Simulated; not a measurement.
Consider this structure.

```yaml
crystal:
  lattice:
    - [4.32131, 2.49489, 3.50541]
    - [-0.00002, 4.98981, -3.50541]
    - [-4.32127, 2.49489, 3.50536]
  atoms:
    - { symbol: As, position: [0.00073, 0.49927, 0.50075] }
    - { symbol: In, position: [0.25000, 0.25000, 0.25000] }
    - { symbol: As, position: [0.00073, 0.99927, 0.00075] }
    - { symbol: In, position: [0.25000, 0.75000, 0.75000] }
    - { symbol: As, position: [0.50073, 0.49927, 0.00075] }
    - { symbol: In, position: [0.75000, 0.25000, 0.75000] }
    - { symbol: As, position: [0.50073, 0.99927, 0.50075] }
    - { symbol: In, position: [0.75000, 0.75000, 0.25000] }
```

**What crystal do these data define?**

The compound is InAs. Strictly the space group is R3m (No. 160, within 0.01 Å). It is a distorted form of a face-centred cubic structure, space group F-43m (No. 216) within 0.25 Å: zinc blende (sphalerite type). Counting shared atoms by their share gives 4 In, 4 As, or 8 atoms. Each As atom has four In in a tetrahedral arrangement at 2.64 Å around it. Each In atom has four As in a tetrahedral arrangement at 2.64 Å around it. The bonds build a three-dimensional framework.

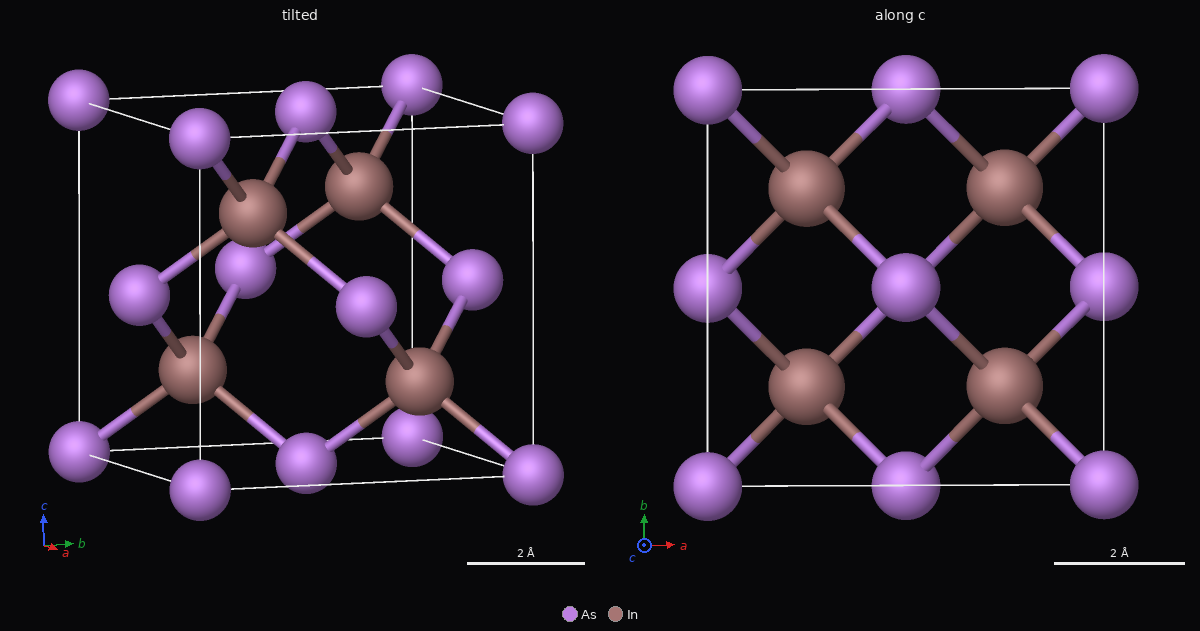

Shown here is a ball-and-stick view of the crystal, taken slightly off an axis and along the c axis. The drawn cell (a repeat of the simulation cell) is drawn as a box. Colours: indium brown, arsenic purple.

The cell started as a structure based on an entry of the Crystallography Open Database. The cell was then strained or its atoms displaced on purpose. The program was used for an electronic-structure calculation on it.

Run time: the PBEsol single point behind this (2 atoms in its input) took 8 s of wall time on one thread (processor not recorded). The program was a development build.
